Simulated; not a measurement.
**Single-point calculation of CF4**

- system: CF4 (molecule in a box, 5 atoms in the cell)
- method: DFT PBE+D3(BJ), scalar-relativistic, plane waves, PAW, no spin polarisation

The structure derives from an entry of the Crystallography Open Database. It belongs to a series of runs on one base structure; here: the molecular layer at its places in the relaxed adsorbed structure. Figures and captions count atoms from 1; the log counts them from 0 in places.

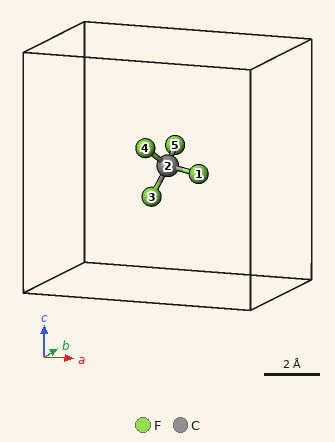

*The structure as given in the input (ball-and-stick view of the cell of the calculation, with the vacuum cut short, seen slightly off an axis; atoms are numbered from 1 in the order of the input).*

Near neighbours in the crystal (not all of them lie inside the picture): F has 1 C at 1.33 to 1.35 Å; C has 4 F at 1.33 to 1.35 Å.

Results in brief:

```json
{"quantity": "outcome", "value": "converged"}
{"quantity": "electrons treated", "value": "32"}
{"quantity": "free energy", "value": "−3482.7487 eV"}
{"quantity": "Fermi energy", "value": "−5.336 eV"}
{"quantity": "gap on the k-point mesh", "value": "9.48 eV"}
{"quantity": "largest force (length of the vector)", "value": "0.388 eV/Å"}
{"quantity": "hardware", "value": "4 threads of AMD EPYC (Zen 3), 24 GiB of memory available, shared host"}
{"quantity": "wall time", "value": "4.4 s (CPU time 14 s)"}
{"quantity": "peak memory", "value": "1.2 GiB"}
```

Input:
```yaml
crystal:
  lattice:
    - [8.696143763, 0.0, 0.0]
    - [0.0, 6.149102225, 0.0]
    - [0.0, 0.0, 26.7752078223]
  atoms:
    - { symbol: F, position: [0.4608034621, 0.4669244371, 0.6505754129] }
    - { symbol: C, position: [0.3108820863, 0.5035192348, 0.6568937979] }
    - { symbol: F, position: [0.2394169755, 0.4963409984, 0.6123735635] }
    - { symbol: F, position: [0.2516525889, 0.350596441, 0.6866313445] }
    - { symbol: F, position: [0.2898203279, 0.6995020295, 0.6770868665] }
basis:
  ecutwfc: 420
kpoints:
  mp_grid: { grid: [2, 3, 1] }
hamiltonian:
  xc: pbe
  dispersion: d3bj
scf:
  occupations: { method: gaussian, width: 0.05 }
output:
  forces: true
  eigenvalues: true
  write_density: true
  volumetric_format: npy
efield:
  axis: 3
  dipole_correction: true
  ramp_width: 0.04
```

Launched with:
```bash
dft run input.yaml --threads 4 --pin off --max-ram 10240MiB --backend cpu --events-out ev --progress --plain --runs-dir out
```

The program's output:
```
Engine: dft, x86_64-unknown-linux-gnu
Pseudopotentials: kind: paw
Pseudopotential: F, paw, valence charge 7, recommended cutoff 420 eV (normal), F.paw
Pseudopotential: C, paw, valence charge 4, recommended cutoff 420 eV (normal), C.paw
Functional definition: PBE
  parameter kappa = 0.804
  parameter beta = 0.06672455060314922
  exchange = pbe_x(kappa = kappa, mu = beta*pi^2/3)
  correlation = pbe_c(beta = beta)
Crystal: 5 atoms, lattice volume = 1431.763 Å³
Basis set: ecut = 420 eV, 28013 PW (Γ), exchange–correlation on 120×90×360 points (8 copies of the dense FFT grid, shifted against one another)
Bands: 21, of which v1, the nominal top of the filled ones, is band 16 counted from 1 (15 counted from 0)
Symmetry: 1 space group operations
Space group: P1 (ITA 1), of the structure as read, at distance tolerance 1.1e-4 Å
k-points: 4 of 6 (time reversal used)
Non-local potential: F, projectors of the file, l = 0: 2, l = 1: 2, l = 2: 1
Non-local potential: C, projectors of the file, l = 0: 2, l = 1: 2, l = 2: 1
PAW form: soft (Blöchl's): semilocal exchange-correlation on the pseudo side does not see the compensation charge
PAW one-centre angular grid: F, 110 points (default); XC on 64 Gauss nodes
PAW one-centre angular grid: C, 110 points (default); XC on 64 Gauss nodes
Initial density: superposition of atomic densities (neutral atoms: chi_scale 0, normalization atom), corrected by the library's trained network
Initial wavefunctions: pseudopotential atomic-orbital guess
Functional: x = pbe(κ = 0.804, μ = 0.2195149727645171), c = pbe(β = 0.06672455060314922)
SCF iter   1: F=—  HF=-3482.745963 eV  |F-HF|=—  |Δ(HF+E_count)|=         —  Δρ=8.44e-4  dr2=5.31e-3  ethr=1.77e-3  p=0.013 e·Å  D=1.64e-3 V/Å  ΔV_dip=-0.04 eV  dr2_dipole=1.16e-8  V_vac-E_F(+/−)=5.69/5.74 eV  ⟨swp⟩=7.8  Hψ=457  notcnv=0
efield: sawtooth ramp at fractional position 0.1295 (placed from the atoms, in the widest stretch of the axis that holds none; the zero of the levels goes with the place), width 0.0400; the density the first Hamiltonian is built on has a dipole p = 0.013 e·Å; the dipole correction subtracts the counter field D = 1.64e-3 V/Å, which shifts the + side's vacuum level by -0.04 eV against the − side's; the planar-averaged density in the ramp window peaks in size at 7.2e-7 e/Å³
preconditioner: auto → Resta (q_TF=auto, 1.448 Å⁻¹)  ε∞=1.1  [insulator: Δε(μ)=9.566 eV  Ē_g=13.383 eV  σ=0.050 eV  W_gap=1.00  n_scr=82 (ndim 8)  ℏωp=4.8 eV  f_vac=0.923  D(μ)=0.00/eV (n_scr^D=0)  ε∞_Penn≈1.1  vacuum switching on, ρ_ref=1.3e-2 e/Å³]
SCF iter   2: F=—  HF=-3482.747401 eV  |F-HF|=—  |Δ(HF+E_count)|=   1.44e-3  Δρ=4.30e-4  dr2=1.00e-3  ethr=1.66e-5  p=0.013 e·Å  D=1.66e-3 V/Å  ΔV_dip=-0.04 eV  dr2_dipole=2.03e-8  V_vac-E_F(+/−)=5.64/5.69 eV  ⟨swp⟩=2.5  Hψ=198  notcnv=0  defer=4
SCF iter   3: F=—  HF=-3482.747857 eV  |F-HF|=—  |Δ(HF+E_count)|=   4.56e-4  Δρ=1.74e-4  dr2=1.57e-4  ethr=3.14e-6  p=0.013 e·Å  D=1.63e-3 V/Å  ΔV_dip=-0.04 eV  dr2_dipole=3.26e-9  V_vac-E_F(+/−)=5.64/5.69 eV  ⟨swp⟩=2.0  Hψ=138  notcnv=0  defer=4
SCF iter   4: F=—  HF=-3482.748484 eV  |F-HF|=—  |Δ(HF+E_count)|=   6.27e-4  Δρ=5.04e-5  dr2=1.82e-5  ethr=4.92e-7  p=0.013 e·Å  D=1.60e-3 V/Å  ΔV_dip=-0.04 eV  dr2_dipole=1.93e-10  V_vac-E_F(+/−)=5.64/5.69 eV  ⟨swp⟩=3.8  Hψ=181  notcnv=0  defer=4
SCF iter   5: F=—  HF=-3482.748698 eV  |F-HF|=—  |Δ(HF+E_count)|=   2.14e-4  Δρ=1.05e-5  dr2=8.64e-7  ethr=5.70e-8  p=0.013 e·Å  D=1.59e-3 V/Å  ΔV_dip=-0.04 eV  dr2_dipole=1.41e-12  V_vac-E_F(+/−)=5.65/5.69 eV  ⟨swp⟩=2.2  Hψ=155  notcnv=0  defer=4
SCF iter   6: F=-3482.748719 eV  HF=-3482.748719 eV  |F-HF|=1.42e-7  |Δ(HF+E_count)|=   2.13e-5  Δρ=3.76e-6  dr2=9.15e-8  ethr=3.13e-10  p=0.013 e·Å  D=1.59e-3 V/Å  ΔV_dip=-0.04 eV  dr2_dipole=8.36e-12  V_vac-E_F(+/−)=5.65/5.69 eV  ⟨swp⟩=17.2  Hψ=581  notcnv=0
SCF 1 converged in 6 iterations: F = -3482.748719 eV  dr2 = 9.15e-8
  greatest PAW one-centre occupation: 0.934 electrons in one spin orbital (limit 2), on the F atom at site 4 (counted from 0), in its partial waves of l = 0
SCF converged after 6 iterations
Free energy (F): -3482.748719 eV
Harris-Foulkes:  -3482.748719 eV  (|F-HF|=1.42e-7)
Internal energy: -3482.748719 eV  (E = F + TS)
E sigma→0 (E₀):  -3482.748719 eV
Fermi energy:    -5.335959 eV
Dipole field:    D = 0.001588 V/Å  (p = 0.012564 e·Å, saw-weighted, corrected)
Work function:   Φ+ = 5.6507 eV   Φ− = 5.6932 eV
Levels:          The Fermi level and band energies are counted from a zero that moves with the ramp; work functions are not
--- Per-component energies (eV) ---
  E_band       = -562.362357
  E_kinetic    = 910.623022
  E_local      = -12225.571998  (includes V_loc(G=0)·N_el)
  E_nonlocal   = 318.326732
  E_hartree    = 5583.665349
  E_xc         = -362.762116
  E_vxc        = -462.926953  (∫ρ·V_xc dr)
  E_paw        = -900.634697  (= ΣΔE_a)
  E_vpaw       = -270.141755  (= ΣTr[D̂ρ^β])
  E_aug_tail   = 0.008191  (compensation charges beyond the density's cutoff)
  E_efield     = 0.000010  (sawtooth field / dipole correction)
  E_vefield    = -0.009766  (∫n·V_field dr)
  E_ewald      = 3193.650143
  E_disp       = -0.053354  (pairwise vdW)
  E_smearing   = -0.000000  (= −TS)
  E_closure    = 0.000000  (closes the sum)
  Σ components = -3482.748719   (vs F -3482.748719, Δ=0.00e0)
--- Forces (eV/Å), atoms counted from 1 ---
  atom   1  F      0.05769760     0.00987709    -0.00384731
  atom   2  C     -0.20831203    -0.06702779    -0.32096072
  atom   3  F      0.13384150    -0.00960663     0.17379975
  atom   4  F      0.00184010     0.02470099     0.05727508
  atom   5  F      0.01497557     0.04195358     0.09374985
  max |Σ_I F_I| component: 1.03e-4 eV/Å
--- Band table (eV) ---
  k-point 0: bands = ["-34.3330", "-31.4947", "-31.4685", "-31.3265", "-17.9748", "-15.5661", "-15.5516", "-15.5097", "-11.8505", "-11.8379", "-11.3305", "-11.3169", "-11.3128", "-10.1298", "-10.0881", "-10.0763", "-0.5958", "0.2734", "0.3750", "0.8486", "0.9293"]
  k-point 1: bands = ["-34.3328", "-31.4952", "-31.4687", "-31.3263", "-17.9690", "-15.5656", "-15.5539", "-15.5058", "-11.8530", "-11.8338", "-11.3417", "-11.3274", "-11.3122", "-10.1348", "-10.0879", "-10.0798", "-0.1147", "0.7013", "0.8179", "1.2198", "1.2832"]
  k-point 2: bands = ["-34.3330", "-31.4947", "-31.4685", "-31.3265", "-17.9748", "-15.5661", "-15.5517", "-15.5097", "-11.8505", "-11.8379", "-11.3307", "-11.3170", "-11.3128", "-10.1298", "-10.0880", "-10.0763", "-0.2931", "0.2498", "0.6438", "0.8663", "0.8699"]
  k-point 3: bands = ["-34.3328", "-31.4952", "-31.4687", "-31.3263", "-17.9690", "-15.5656", "-15.5538", "-15.5058", "-11.8530", "-11.8338", "-11.3417", "-11.3276", "-11.3122", "-10.1347", "-10.0878", "-10.0798", "0.2053", "0.6682", "1.0601", "1.3068", "1.3098"]
```

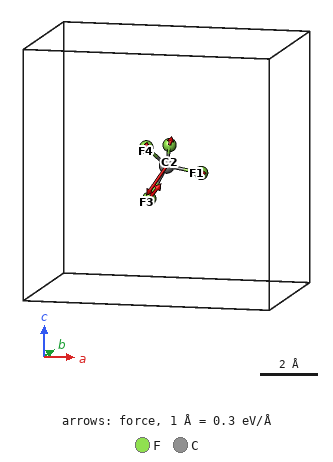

*Forces on the atoms as red arrows (ball-and-stick view of the cell of the calculation, with the vacuum cut short, seen slightly off an axis; atoms are numbered from 1 in the order of the input).*

The largest act on C2 (0.39 eV/Å); F3 (0.22 eV/Å). The geometry is not a stationary point of this energy.

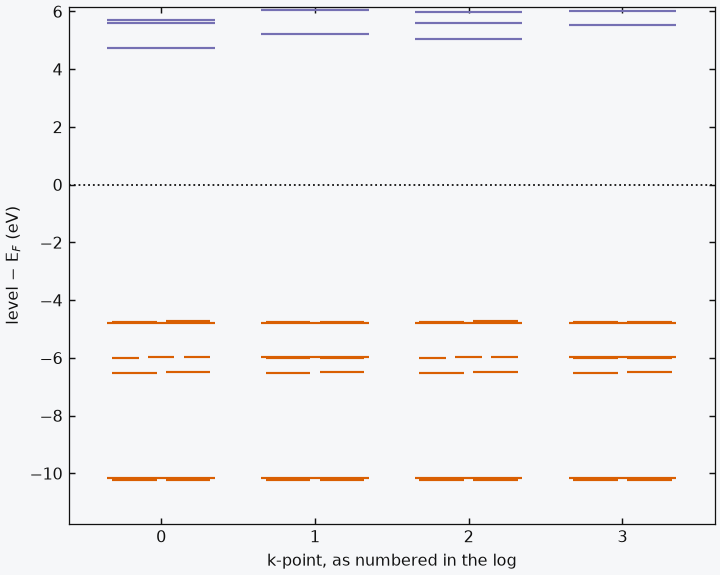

*Kohn–Sham levels near the Fermi level (dotted) at the few k-points that the log prints; levels within 0.02 eV of each other stand side by side.*

Among these points the highest filled and lowest empty levels are 9.48 eV apart, which is the gap on the mesh.
